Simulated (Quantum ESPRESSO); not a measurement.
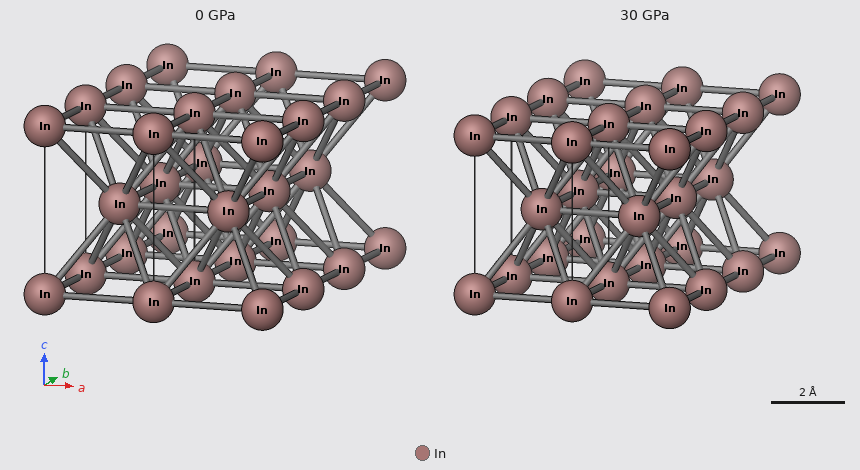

Solid In (set up in I4/mmm), relaxed (cell and atoms) at several target pressures. The picture shows the first and the last member. Style: ball-and-stick. Shown: the conventional cell (2 times the calculation's cell), repeated 2 × 3 × 1 with one cell outlined, slightly off an axis. Lengths and directions refer to the drawn axes.

Computed with Quantum ESPRESSO 7.5: PBEsol, GBRV 1.5 PBEsol. Set-up: plane-wave cutoff 870.8 eV; k-point mesh 11 × 11 × 11; occupations fermi-dirac; smearing width 0.05 eV; no spin polarisation.

```json
{"pressure (GPa)": "0", "volume (Å³/atom)": "24.734", "a (Å)": "3.226", "c (Å)": "4.753"}
{"pressure (GPa)": "2", "volume (Å³/atom)": "?", "a (Å)": "?", "c (Å)": "?"}
{"pressure (GPa)": "5", "volume (Å³/atom)": "22.855", "a (Å)": "3.136", "c (Å)": "4.647"}
{"pressure (GPa)": "10", "volume (Å³/atom)": "21.625", "a (Å)": "3.078", "c (Å)": "4.565"}
{"pressure (GPa)": "30", "volume (Å³/atom)": "18.722", "a (Å)": "2.889", "c (Å)": "4.485"}
```

Fill in the missing row.

Murnaghan's form V = V₀(1 + B′P/B₀)^(−1/B′), with V₀ = 24.734 Å³ from the row at zero pressure, fits the other rows with B₀ = 53.3 GPa and B′ = 4.58 (largest miss 0.023 Å³). At 2 GPa it gives 24.734 × (1 + 4.58 × 2/53.3)^(−1/4.58) = 23.892 Å³ per atom. The calculation gives 23.862 Å³/atom (a = 3.185 Å, c = 4.705 Å). The estimate is 0.030 Å³/atom too high. From the first member to the last: In–In 3.226 → 2.889 Å, In–In 3.294 → 3.034 Å.

The whole series:

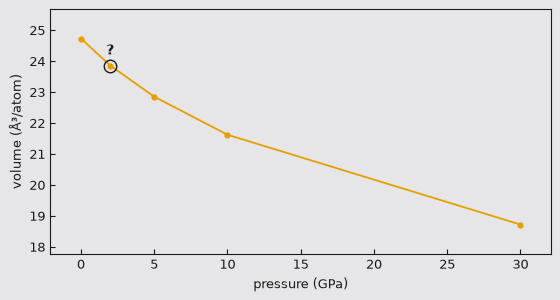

Whether another phase lies lower wasn't checked.

Time and hardware: 5 timed runs behind this (PBEsol cell relaxation) needed 2.2 to 3.6 min of wall time each (median 2.6 min), on 2 MPI ranks of Arm Neoverse V2. Launch command: `OMP_NUM_THREADS=1 mpirun -n 2 pw.x -nk 2 -in pw.in > pw.out`. The hosts were shared with other jobs, which can slow a run.
